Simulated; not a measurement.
## Electronic structure of La8Cu8Se3S4O8 (cell charge +2, with a compensating background) (cell with a defect) in real space

```
Cu La O S Se
1.0
     0.00000    8.07135    0.00000
     8.07135    0.00000    0.00000
     0.00000    0.00000   -8.72324
Cu La O S Se
8 8 8 4 3
Direct
  0.26282 0.49995 0.51538
  0.73700 0.49995 0.51538
  0.30803 0.99995 0.53054
  0.69179 0.99995 0.53054
  0.99991 0.30807 0.53054
  0.49991 0.26286 0.51538
  0.99991 0.69183 0.53054
  0.49991 0.73704 0.51538
  0.25510 0.25511 0.13441
  0.74475 0.25511 0.13441
  0.25510 0.74476 0.13440
  0.74475 0.74476 0.13441
  0.49992 0.49994 0.84341
  0.99992 0.49994 0.85843
  0.49992 0.99994 0.85843
  0.99992 0.99994 0.85372
  0.25252 0.49994 0.98854
  0.74733 0.49994 0.98855
  0.24822 0.99994 0.00110
  0.75163 0.99994 0.00110
  0.99992 0.24823 0.00110
  0.49992 0.25253 0.98854
  0.99992 0.75164 0.00110
  0.49992 0.74734 0.98854
  0.24386 0.24390 0.65070
  0.75596 0.24390 0.65070
  0.24386 0.75600 0.65070
  0.75596 0.75600 0.65070
  0.49991 0.99995 0.31758
  0.99992 0.49995 0.31758
  0.49991 0.49995 0.32884
```

The program warned that a starting moment wasn't kept; spin-polarised, but the moments vanished.

Theory: DFT PBE, scalar-relativistic, plane waves, PAW.

Core electrons are frozen (PAW), and the valence fields are smoothed inside the atomic spheres.

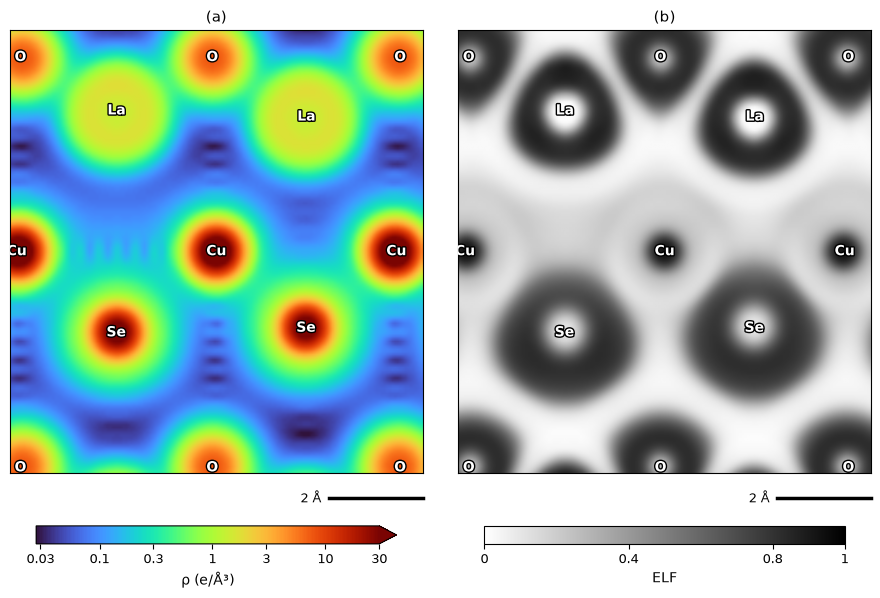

Figure 1. (a) valence pseudo-density; (b) electron localisation function on the (100) plane of the calculation cell.

### Read the bonding off the picture.

The section cuts through Cu, La, O and Se sites.
La–O (2.33 Å): ρ is about 0.54 e/Å³ halfway; the ELF peaks at about 0.80 in the valence shell of O, 0.6 Å from its nucleus, and drops to about 0.20 between the two atoms (a largely ionic contact).
La–O (2.36 Å): ρ is about 0.51 e/Å³ halfway; the ELF peaks at about 0.80 in the valence shell of O, 0.6 Å from its nucleus, and drops to about 0.20 between the two atoms; a closed-shell, largely ionic contact.
Between the atoms the lowest density in this plane is 0.03 e/Å³.
The features right at Cu and La lie inside the PAW spheres, where the map follows smoothed inner orbitals and isn't to be read closely.

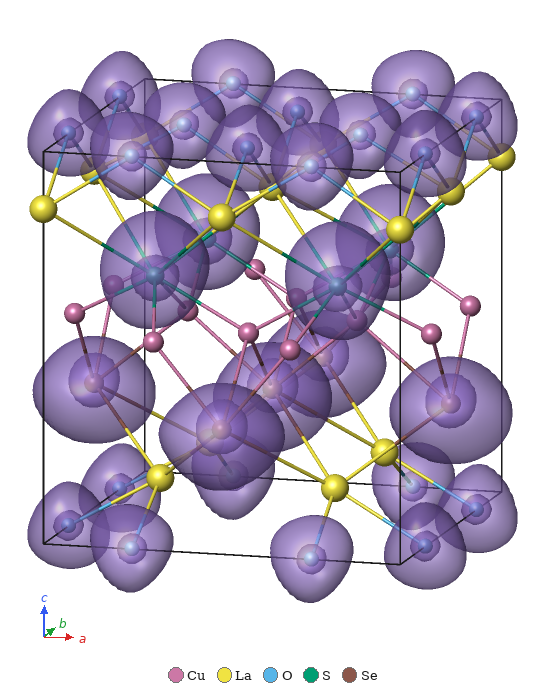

Figure 2. Isosurface of the ELF at 0.65 (purple), seen slightly off an axis. Only the valence region is drawn (cores and ρ < 0.01 e/Å³ removed). Sticks mark near contacts.

### Describe the localisation domains.

The ELF exceeds this value in eight regions wrapped around O (the valence shell of each), four regions wrapped around S (the valence shell of each) and three regions wrapped around Se (the valence shell of each), counted in one cell of 31 atoms. Regions shared between cells count once. Profiles from the grid: Cu–S (2.29 Å): the ELF peaks at about 0.85 in the valence shell of S, 0.8 Å from its nucleus, and is about 0.45 at the midpoint.

### Metal or insulator at this level of theory?

It is gapped, with a Kohn–Sham gap of 1.5 eV on the k-point mesh (the band edges may lie off the mesh, which would make the gap smaller).

Time and hardware: the PBE relaxation behind this (31 atoms in its input) took 9.5 min of wall time on 8 threads of Arm Neoverse V1, with a peak memory of 4.5 GiB. The command was `dft run input.yaml --threads 8 --pin off --max-ram 14336MiB --backend cpu --events-out ev --progress --plain --runs-dir out`. The host was shared with other jobs. The program was a development build.
